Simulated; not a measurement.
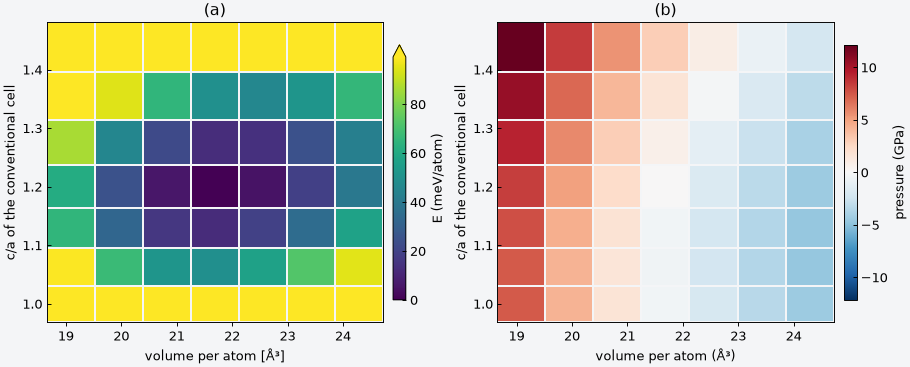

BaAlGeH (P3m1, No. 156; 4 atoms in the cell). The energy is mapped over volume and the cell's shape. The first coordinate is: volume per atom; the second: c/a of the conventional cell. Nothing is relaxed (fractional coordinates fixed). Grid: 7 × 7 points. Points are written as (first, second). Energies: meV/atom, counted from the lowest grid point. These are results of DFT PBE, scalar-relativistic, plane waves, PAW, not measurements. Settings: cutoff 520 eV, k-mesh 9×9×6 in the order of the run's cell vectors, gaussian smearing 0.05 eV, no spin polarisation.

Panel (a) is the energy; panel (b) is the computed pressure, in GPa.

The picture shows one coloured cell a grid point, one colour for all values above the top of the scale.

### How does the pressure vary over the map, and what is it at the lowest grid point?

It runs from −4.7 GPa at (24.29 Å³, 1.062) to 12.2 GPa at (19.08 Å³, 1.438). At the lowest grid point, (21.69 Å³, 1.199), it is 0.0 GPa. The pressure is minus the slope of the energy with volume, so it vanishes at the true minimum, which need not be a grid point.

Run time: the run behind this (4 atoms in its input) took 11 min of wall time on one thread of Arm Neoverse V2. The command was `dft run input.yaml --threads 1 --pin off --max-ram 2048MiB --backend cpu --events-out ev --progress --plain --runs-dir out`. The host was shared, so the time is rough. The program was a development build.
